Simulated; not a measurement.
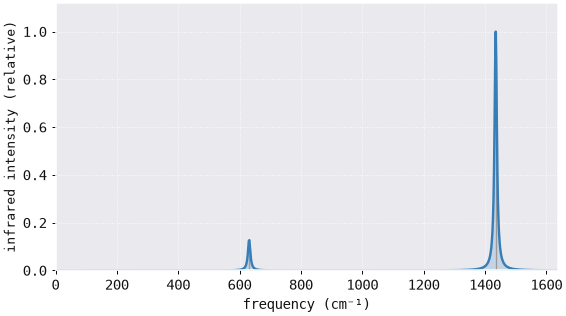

How it was computed, with an electronic-structure code: infrared-active and silent optical phonons at the zone centre of an insulator with atoms at rest in the given cell, intensity summed over the level, zero macroscopic field, imaginary frequencies are negative; PAW. Level: PBEsol, no spin polarisation.

- wave cutoff: 420 eV
- k mesh: 12×12×12
- occupations: fixed
- pressure: 20 GPa

The given structure:
```yaml
crystal:
  lattice:
    - [1.23581, 0.71349, 2.64238]
    - [-1.23581, 0.71349, 2.64238]
    - [0.00000, -1.42699, 2.64238]
  atoms:
    - { symbol: B, position: [0.00175, 0.00175, 0.00175] }
    - { symbol: N, position: [0.33068, 0.33068, 0.33068] }
```

**Figure.** Infrared spectrum of the zone-centre phonons for BN, space group R3m (No. 160). Lines are broadened by Lorentzians of 9.4 cm⁻¹ full width; the spectrum is scaled to its strongest line. These are zero-field (TO) frequencies; inactive modes don't show.

The strongest infrared line is at 1434.6 cm⁻¹, followed by 631.0 (13 % of it).

The PBEsol phonon run behind this took 68 s of wall time on one thread of Intel Xeon at 2.5 GHz (Skylake/Cascade Lake), with a peak memory of 0.5 GiB. Command: `dft run input.yaml --threads 1 --pin off --max-ram 3072MiB --backend cpu --events-out ev --progress --plain --runs-dir out`. The host was shared, and the program was a development build.
